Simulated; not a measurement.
```cif
data_structure
_symmetry_space_group_name_H-M 'P 1'
_symmetry_Int_Tables_number 1
_cell_length_a 6.6775
_cell_length_b 6.6775
_cell_length_c 10.1946
_cell_angle_alpha 109.117
_cell_angle_beta 109.117
_cell_angle_gamma 90.000
_cell_volume 402.87
loop_
_atom_site_label
_atom_site_type_symbol
_atom_site_fract_x
_atom_site_fract_y
_atom_site_fract_z
_atom_site_occupancy
Zr1 Zr 0.33333 0.33333 0.66667 1
Zr2 Zr 0.00000 0.00000 0.00000 1
Zr3 Zr 0.66667 0.66667 0.33333 1
Zr4 Zr 0.58333 0.08333 0.16667 1
Zr5 Zr 0.25000 0.75000 0.50000 1
Zr6 Zr 0.91667 0.41667 0.83333 1
Si1 Si 0.50000 0.50000 0.00000 1
Si2 Si 0.16667 0.16667 0.33333 1
Si3 Si 0.83333 0.83333 0.66667 1
Si4 Si 0.08333 0.58333 0.16667 1
Si5 Si 0.75000 0.25000 0.50000 1
Si6 Si 0.41667 0.91667 0.83333 1
O1 O 0.25613 0.43989 0.87978 1
O2 O 0.92280 0.10656 0.21311 1
O3 O 0.58946 0.77322 0.54644 1
O4 O 0.02322 0.33946 0.04644 1
O5 O 0.68989 0.00613 0.37978 1
O6 O 0.35656 0.67280 0.71311 1
O7 O 0.02322 0.70698 0.04644 1
O8 O 0.68989 0.37365 0.37978 1
O9 O 0.35656 0.04031 0.71311 1
O10 O 0.29031 0.10656 0.21311 1
O11 O 0.95698 0.77322 0.54644 1
O12 O 0.62365 0.43989 0.87978 1
O13 O 0.56011 0.74387 0.12022 1
O14 O 0.22678 0.41054 0.45356 1
O15 O 0.89344 0.07720 0.78689 1
O16 O 0.32720 0.64344 0.28689 1
O17 O 0.99387 0.31011 0.62022 1
O18 O 0.66054 0.97678 0.95356 1
O19 O 0.95969 0.64344 0.28689 1
O20 O 0.62635 0.31011 0.62022 1
O21 O 0.29302 0.97678 0.95356 1
O22 O 0.22678 0.04302 0.45356 1
O23 O 0.89344 0.70969 0.78689 1
O24 O 0.56011 0.37635 0.12022 1
```

Space group I4₁/amd; a cell that goes back to a database of computed crystals (as listed there, or changed since), not necessarily the ambient phase.

Method: DFT PBE, scalar-relativistic, plane waves, PAW.

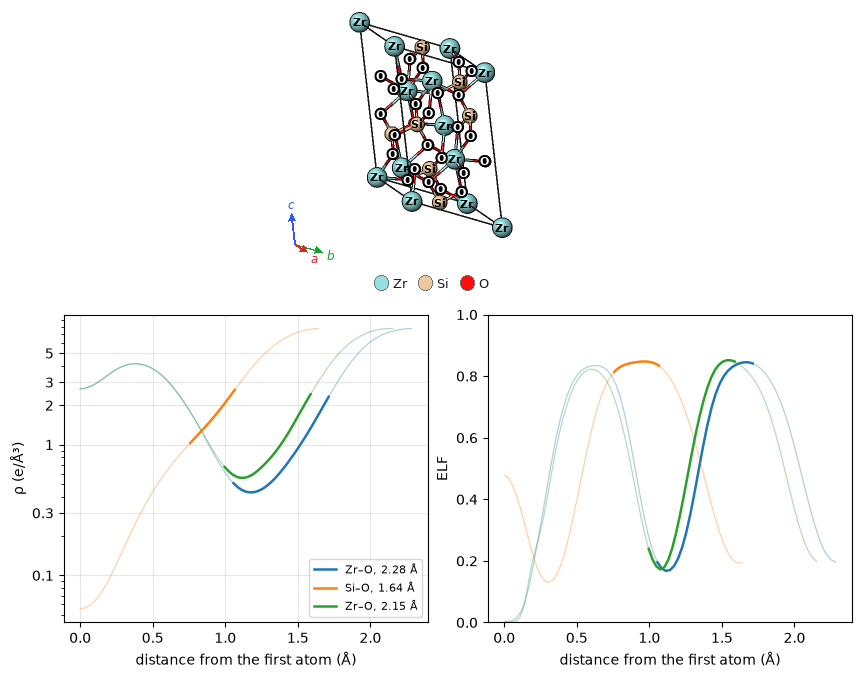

ZrSiO4. Valence charge density (pseudo) and ELF along straight lines between neighbouring atoms. Thin, pale parts lie inside the atomic spheres. The structure is drawn too.

The density is the valence pseudo-density of a PAW calculation; it isn't the true density close to the nuclei.

Q: What can be read from the curves?

A: Zr–O (2.28 Å): the density is about 0.44 e/Å³ at the midpoint; the ELF peaks at about 0.85 in the valence shell of O, 0.6 Å from its nucleus, and drops to about 0.15 between the two atoms (no shared electron pair shows on this line).
Si–O (1.64 Å): ρ at the midpoint is about 1.2 e/Å³; the ELF peaks at about 0.85 between the atoms, as expected for a polar covalent bond.
Zr–O (2.15 Å): ρ at the midpoint is about 0.57 e/Å³; the ELF peaks at about 0.85 in the valence shell of O, 0.6 Å from its nucleus, and drops to about 0.15 between the two atoms (no shared electron pair shows on this line).

The PBE single point behind this (36 atoms in its input) took 6.1 s on 8 threads of Arm Neoverse V1, with a peak memory of 1.4 GiB. The command was `dft run input.yaml --threads 8 --pin off --max-ram 16384MiB --backend cpu --events-out ev --progress --plain --runs-dir out`. The host was shared with other jobs. The program was a development build.
